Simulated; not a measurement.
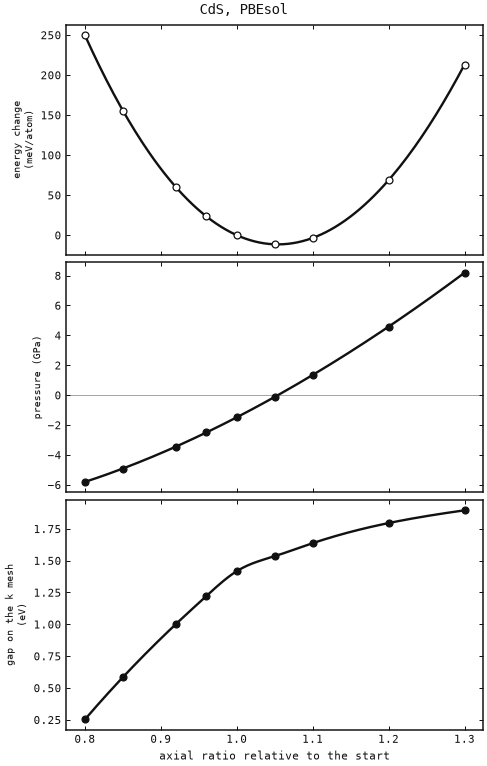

The picture above shows the energy change, pressure and gap on the k mesh against relative axial ratio for CdS, space group P3m1 (No. 156).

Starting cell:
```yaml
crystal:
  lattice:
    - [4.26117, 0.00000, 0.00000]
    - [-2.13058, 3.69028, 0.00000]
    - [0.00000, 0.00000, 5.80417]
  atoms:
    - { symbol: Cd, position: [0.00000, 0.00000, 0.44269] }
    - { symbol: S, position: [0.66667, 0.33333, 0.43431] }
```

How it was computed, with an electronic-structure code: deformation of a crystal at fixed volume, lengths along the axis scaled against those across it, fractional coordinates fixed, by plane-wave density functional theory with PAW datasets, free energies less that of the undisturbed cell, pressure positive in compression; scalar-relativistic. Level: PBEsol, no spin polarisation.

wave cutoff 420 eV; k mesh 9×9×6; occupations Gaussian; smearing width 0.05 eV; k shift (0, 0, 0) (mesh steps); start as given; path axial; axis direction (0, 0, 1) (Cartesian unit vector).

> Where is the energy change lowest, and are there other minima?

The lowest computed point is at relative axial ratio 1.05 (−11 meV/atom), in a single well.

> How does the pressure vary with relative axial ratio?

It rises from −5.8 GPa at relative axial ratio 0.80 to 8.2 GPa at 1.30, and changes sign near 1.05.

> Does the gap close anywhere in the range?

It stays open and runs from 0.252 eV at relative axial ratio 0.80 to 1.895 eV at 1.30.

Limits of the calculation: odd k mesh can miss points on the zone edge; reference crystal is not relaxed; the atomic fractions, and in a volume scan the shape, are frozen while scaling, which makes layered, chain and framework solids too stiff.

Run times: 9 of the runs behind this (PBEsol single point; inputs of 2 atoms) needed 7 to 8.7 s of wall time each (median 8.1 s), on one thread (processor not recorded). The program was a development build.
